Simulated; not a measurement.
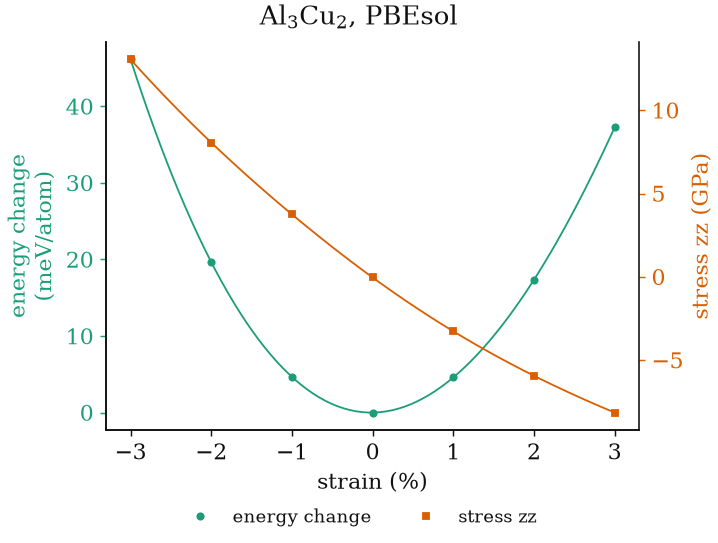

How it was computed, with an electronic-structure code: energy, stress and cell of a relaxed crystal along a series of strains, atoms and what the cell freedom names relaxed within the symmetry; stress is positive in compression; plane waves with PAW datasets, Γ-centred k mesh; energies extrapolated to zero smearing. Level: PBEsol, no spin polarisation.

```tsv
setting	value
wave cutoff	420 eV
k mesh	12×12×8
occupations	Gaussian
smearing width	0.1 eV
strain kind	isotropic
cell freedom	cell held, all vectors scaled
```

Cell as given: a = 4.099 Å, b = 4.099 Å, c = 4.982 Å, α = 90.00°, β = 90.00°, γ = 120.00°; 5 atoms.

**Figure.** Energy change and stress zz against strain for Al₃Cu₂, space group P-3m1 (No. 164).

The energy rises on both sides of the starting structure, which is therefore the lowest of these points. The energy change is 46.13 meV/atom at strain −3 % and 37.26 meV/atom at 3 %; the lowest computed point is at strain 0 % (0.00 meV/atom), and no other minimum shows. The stress zz falls from 13.05 GPa at strain −3 % to −8.15 GPa at 3 %, and changes sign near 0 %. The solid is metallic at every point.

Wall time of the runs with 5 atoms in the input: PBEsol single point, 5 s on one thread of AMD EPYC 9R45 (Zen 5); PBEsol relaxation (6 runs), 26 to 40 s each on one thread of Intel Xeon Platinum 8259CL (Skylake/Cascade Lake). The times give a sense of scale, and aren't a controlled comparison. The hosts were shared, so the times are rough. The program was a development build.
